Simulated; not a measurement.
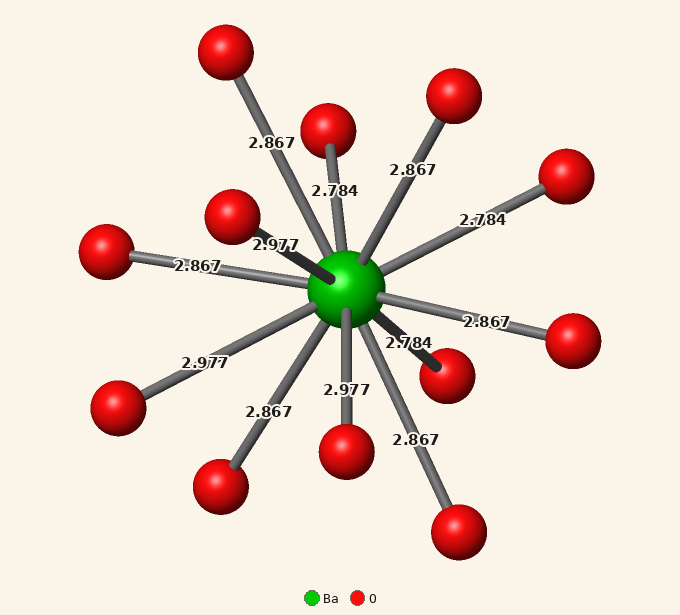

The surroundings of site Ba1 (at 0.333, 0.667, 0.661) in BaTiO$_{3}$ (R3m), with bond lengths in Å.

The cell is taken from coordinates from a relaxation with DFT, PBE, plane waves, PAW.

```xyz
15
Lattice="5.7264 0.0000 0.0000 -2.8632 4.9592 0.0000 0.0000 0.0000 7.0695" Properties=species:S:1:pos:R:3 pbc="T T T"
Ba    0.0000    3.3061    4.6748
Ti    0.0000    3.3061    1.0394
O     0.0000    4.9240    0.1043
O    -1.4011    2.4972    0.1043
O     1.4011    2.4972    0.1043
Ba    0.0000    0.0000    7.0313
Ti    0.0000    0.0000    3.3959
O     0.0000    1.6179    2.4608
O     1.4621    4.1503    2.4608
O    -1.4621    4.1503    2.4608
Ba    2.8632    1.6531    2.3183
Ti    2.8632    1.6531    5.7524
O     2.8632    3.2709    4.8173
O     1.4621    0.8441    4.8173
O     4.2643    0.8441    4.8173
```

Bond valence s = exp((R0 − d)/b), R0 fitted to published crystal structures with b = 0.37 Å; R0 in Å: Ba2+–O 2.279.

> Calculate the bond-valence sum of Ba1 from the bonds drawn.

3 × 0.255 + 6 × 0.204 + 3 × 0.152 = 2.45 v.u., against a formal valence of 2: overbonded (bonds short for this ion) by 0.45.

Further R0 (Å): Ti4+–O 1.801.

> And over the whole structure?

```tsv
site	x, y, z	formal valence	bond-valence sum	difference
Ba1	0.333, 0.667, 0.661	+2	2.46	0.46
Ti1	0.333, 0.667, 0.147	+4	3.52	-0.48
O1	0.496, 0.993, 0.015	−2	1.99	-0.01
```

These sums include all anions within 5 Å. The global instability index (root mean square of the differences over all atoms) is 0.30 v.u.: above 0.2, which by the usual rule of thumb marks a strained structure, or a parameter that doesn't suit the bond. Cells relaxed with PBE tend to have slightly long bonds, which would lower such sums; a cell held at other lengths needn't follow.

The PBE relaxation behind this (5 atoms in its input) took 28 s on 2 threads of AMD EPYC 7R13 (Zen 3), with a peak memory of 0.55 GiB. The command was `dft run input.yaml --threads 2 --pin off --max-ram 29491MiB --backend cpu --events-out ev --progress --plain --runs-dir out`. The host was shared, and the program was a development build.
